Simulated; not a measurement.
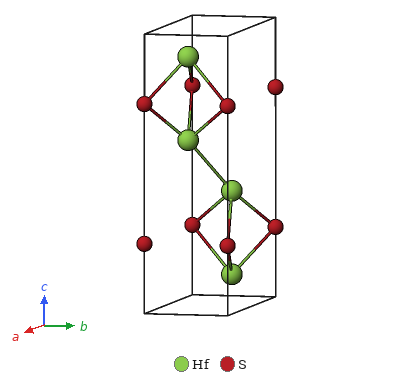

Hf2S, space group P6_3/mmc (No. 194), a = 3.388 Å, b = 3.388 Å, c = 11.805 Å, α = 90.00°, β = 90.00°, γ = 120.00°

```json
{"site": "Hf", "Wyckoff": "4f", "x": "0.6667", "y": "0.3333", "z": "0.8994"}
{"site": "S", "Wyckoff": "2b", "x": "0.0000", "y": "0.0000", "z": "0.7500"}
```

Source: the end point of a relaxation with the program, DFT PBE, scalar-relativistic, plane waves, PAW.

Question: How is the cell volume shared among the sites in a plain Voronoi partition?

Answer:
```tsv
site	faces above 1 % of the sphere	volume (Å³)	solid angle by neighbour (%)
Hf	12	20.56	Hf 60 S 40
S	12	17.55	Hf 81 S 19
```

Weighted by multiplicity the volumes add up to the cell volume, 117.3 Å³.

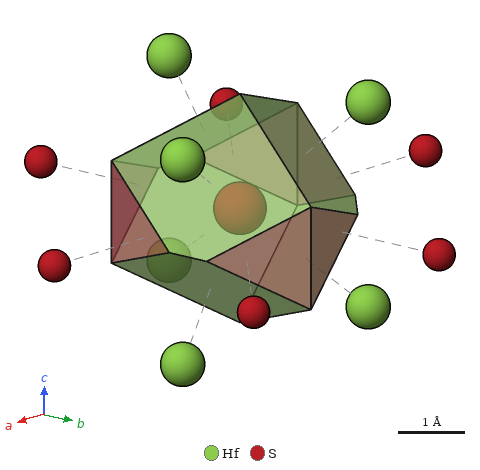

The computed Voronoi cell of S, with the neighbours that bound it.

Time and hardware: the PBE cell relaxation behind this (6 atoms in its input) needed 3.4 min on one thread of Arm Neoverse V2. The host was shared, and the program was a development build.
